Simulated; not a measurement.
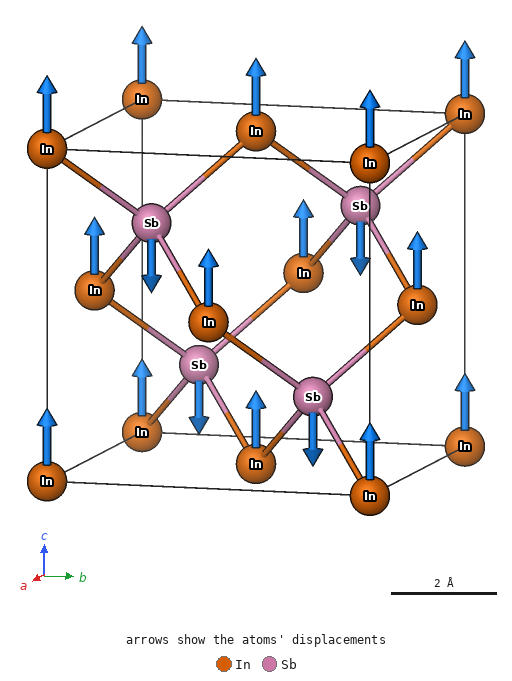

The lowest optical mode of a crystal of InSb relaxed at 2 GPa, space group F-43m (No. 216), at the zone centre. Displacements are drawn as blue arrows; their common scale and sign are arbitrary. The picture is a ball-and-stick view of the conventional cell (4 times the calculation's cell), seen slightly off an axis. Lengths and directions refer to the drawn axes.

Theory: DFT PBEsol, scalar-relativistic, plane waves, PAW. (plane-wave cutoff 420 eV; k-point mesh 12 × 12 × 12; occupations fermi dirac; smearing width 0.15 eV; target pressure 2 GPa; no spin polarisation)

The frequencies depend somewhat on the k-mesh and the smearing.

### Is the structure stable against all modes at this point?

Yes: this softest mode has a real frequency, and so have all others here. That speaks for this wave vector alone: the rest of the zone isn't judged here. This is the T₂ mode (triply degenerate; one member of the set is drawn) at 183 cm⁻¹, the only optical level, infrared- and Raman-active by symmetry. The In sublattice moves against the Sb sublattice, along c; the kinetic energy is shared as In 51 %, Sb 49 %. In this calculation the crystal has no gap, so free carriers would screen its infrared response.

Run time: the PBEsol phonon run behind this took 82 s of wall time on one thread of Arm Neoverse V1, with a peak memory of 0.88 GiB. Command: `dft run input.yaml --threads 1 --pin off --max-ram 3072MiB --backend cpu --events-out ev --progress --plain --runs-dir out`. The host was shared with other jobs. The program was a development build.
